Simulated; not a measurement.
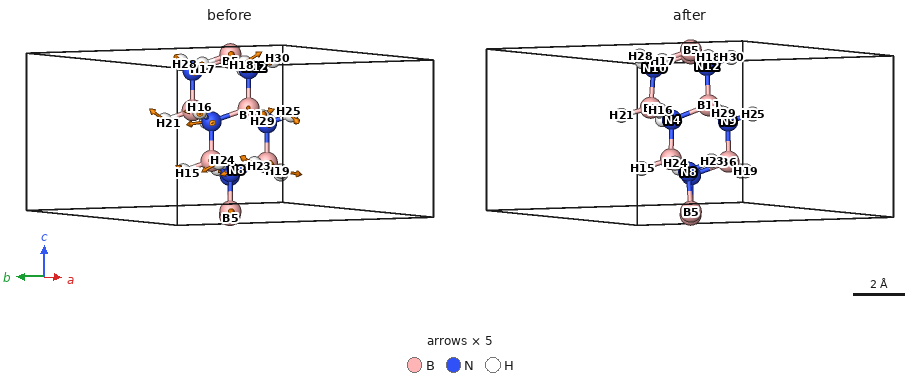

The structure of a wire of composition BH₃N before (left) and after (right) a relaxation, at one scale. The orange arrows give the displacements (the part carried along by the change of the cell is left out), magnified 5 times.

Style: ball-and-stick. Shown: the cell of the calculation, with the vacuum cut short, from a free direction.

Case: wire along [1 1 1], 12 atoms a period, capped with H.

Theory: DFT PBE, scalar-relativistic, plane waves, PAW. Set-up: plane-wave cutoff 420 eV; k-point mesh 1 × 1 × 6; occupations gaussian; smearing width 0.05 eV; no spin polarisation; cell relaxed at fixed a, b, alpha, beta, gamma; force threshold 0.02 eV/Å; at most 45 steps.

What changed between the two?

Answer. Over 6 accepted moves (8 points after the start) the energy falls by 0.577 eV per cell of the calculation. Largest force component: 1.1 eV/Å at the start, 0.01 eV/Å at the end. The SCF was repeated twice at an unchanged geometry on a basis and grid sized afresh for the cell, which shifted the energy by 23.5 meV per cell of the calculation at most. The largest moves relative to the structure's centre, 0.20 Å, are those of H atoms. Largest moves by element: H 0.20 Å, N 0.09 Å, B 0.08 Å. Along the periodic axis the drawn cell goes c 6.278 → 6.443 Å (+2.6 %). Among the contacts that change: B–N 1.570 → 1.603 Å, B–H 1.190 → 1.220 Å, B–N 1.570 → 1.581 Å, H–N 1.020 → 1.027 Å. Bond angles that change, for instance: B–N–B 109.5° → 115.4°, B–N–B 109.5° → 114.3°, H–N–H 109.5° → 105.2°. The run took 2.5 min on 4 threads of Arm Neoverse V1, on a shared host, peak memory 1.7 GiB.
